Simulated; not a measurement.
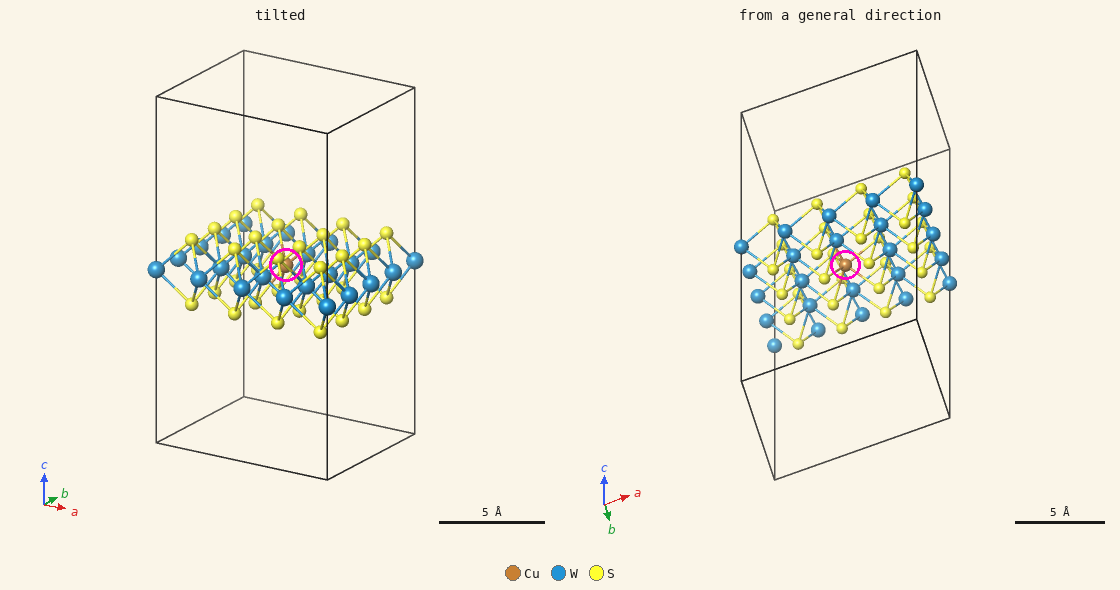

Drawn in the ball-and-stick manner and seen slightly off an axis and from a general direction. The supercell is outlined; an atom on or near a face, edge or corner is repeated at each equivalent position. The host is WS₂, in a cell of 48 sites, and the cell carries a charge of +1. A ring marks the defect's site.

Where does the cell differ from the host, and how?

Copper on a tungsten site (a substitutional impurity). It is bonded to six S in a trigonal prismatic arrangement at about 2.5 Å. Some metal-metal contacts may not be counted.

The calculation used DFT PBE+D3(BJ), scalar-relativistic, plane waves, PAW, with 420 eV cutoff, k-points on a 2×2×2 grid, Gaussian smearing of 0.01 eV, collinear spins.

Is there a net spin in the supercell?

No net moment in this solution.

The atoms were relaxed in the host's cell with DFT PBE+D3(BJ), scalar-relativistic, plane waves, PAW.

Run time: the PBE+D3(BJ) relaxation behind this (48 atoms in its input) took 3.2 min of wall time on 4 threads of Intel Xeon 6975P-C (Granite Rapids), with a peak memory of 8.2 GiB. The machine was shared with other jobs. The program was a development build.
